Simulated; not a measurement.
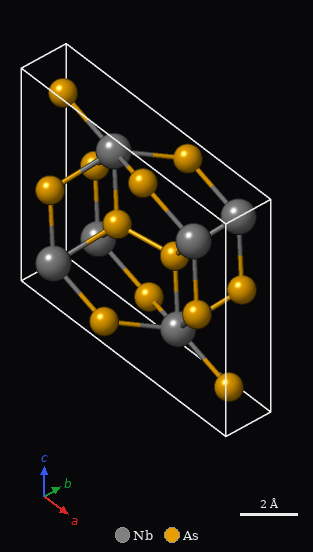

Reference structure: a crystal of NbAs$_{2}$ (set up in C2/m). Style: ball-and-stick. Shown: the conventional cell (2 times the calculation's cell), slightly off an axis. Lengths and directions refer to the drawn axes.

Level of theory: DFT r2SCAN, scalar-relativistic, plane waves, PAW. (plane-wave cutoff 500 eV; occupations gaussian; smearing width 0.1 eV; no spin polarisation) The k-mesh is chosen for each cell (12×12×6, 10×10×6).

Now this is done to it. Every arsenic atom is replaced by antimony, which gives NbSb₂. Cell and atoms are relaxed again (to zero pressure within 0.1 GPa, forces under 0.01 eV/Å).

The input:
```yaml
crystal:
  lattice:
    - [5.1397982488, -1.8385177487, -0.0046156709]
    - [5.1397982488, 1.8385177487, -0.0046156709]
    - [-4.2107678296, 0.0, 7.2726482626]
  atoms:
    - { symbol: Nb, position: [0.1521504343, 0.1521504343, 0.1912906083] }
    - { symbol: Nb, position: [0.8478495657, 0.8478495657, 0.8087093917] }
    - { symbol: Sb, position: [0.4046082012, 0.4046082012, 0.1087942213] }
    - { symbol: Sb, position: [0.5953917988, 0.5953917988, 0.8912057787] }
    - { symbol: Sb, position: [0.8513972426, 0.8513972426, 0.4649122825] }
    - { symbol: Sb, position: [0.1486027574, 0.1486027574, 0.5350877175] }
basis:
  ecutwfc: 500
kpoints:
  mp_grid: { grid: [10, 10, 6] }
hamiltonian:
  xc: r2scan
scf:
  occupations: { method: gaussian, width: 0.1 }
output:
  forces: true
  stress: true
  eigenvalues: true
relax:
  adjacent_minimum: "off"
  f_tol: 0.01
  max_steps: 60
  cell: { stress_tol: 0.1 }
```

Command:
```bash
dft run input.yaml --threads 1 --pin off --max-ram 2560MiB --backend cpu --events-out ev --progress --plain --runs-dir out
```

What is the effect?

Answer. The volume per atom goes from 18.22 to 22.91 Å³. Cell: a 9.374 → 10.284 Å (+9.7 %), b 3.416 → 3.678 Å (+7.7 %), c 7.841 → 8.401 Å (+7.1 %), β 119.5° → 120.1°. Volume +25.8 %. The space group stays C2/m (No. 12).

Drawn alike, the variant:

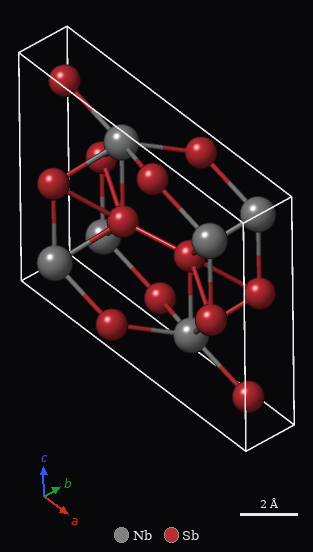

Timing: one of the runs behind this, the r2SCAN cell relaxation (6 atoms in its input), took 6.1 min on one thread of virtual AMD Turin (Zen 5), with a peak memory of 1.6 GiB. The host was shared, and the program was a development build.
